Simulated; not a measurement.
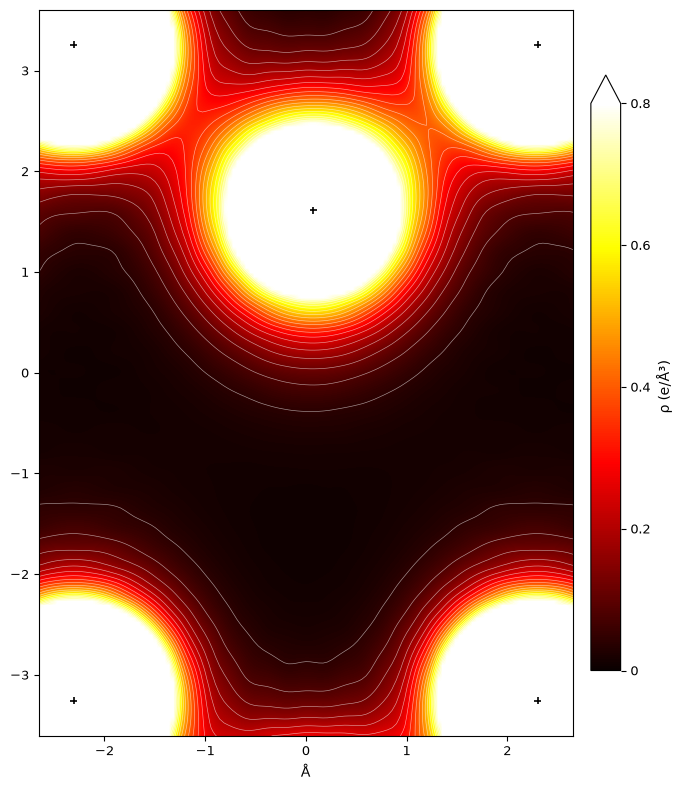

The valence charge density (pseudo) on a plane through atoms (crosses mark nuclei in the plane).

Theory: DFT PBEsol, scalar-relativistic, plane waves, PAW.

Candidates:
A. HgTe, a = 4.60 Å, b = 4.60 Å, c = 6.51 Å, α = 90.00°, β = 90.00°, γ = 90.00°. Space group P1; changed on purpose from its base cell (all atoms moved at random, sigma 0.05 A a component); not relaxed (largest force 0.5 eV/Å).
B. InP, a = 5.46 Å, b = 5.46 Å, c = 5.46 Å, α = 90.00°, β = 90.00°, γ = 90.00°. Space group Fm-3m.

Which system is this?

Candidate A: HgTe on the (010) plane of the conventional cell, which holds Hg and Te. Hg–Te (2.77 Å): ρ is about 0.4 e/Å³ halfway. Hg–Te (2.89 Å): ρ is about 0.33 e/Å³ halfway.

Of two timed runs behind this (inputs of 2 to 4 atoms), the shorter needed 15 s of wall time and the longer 32 s, on 2 threads of Arm Neoverse N1 or Intel Xeon 6975P-C (Granite Rapids). The hosts were shared with other jobs. The program was a development build.
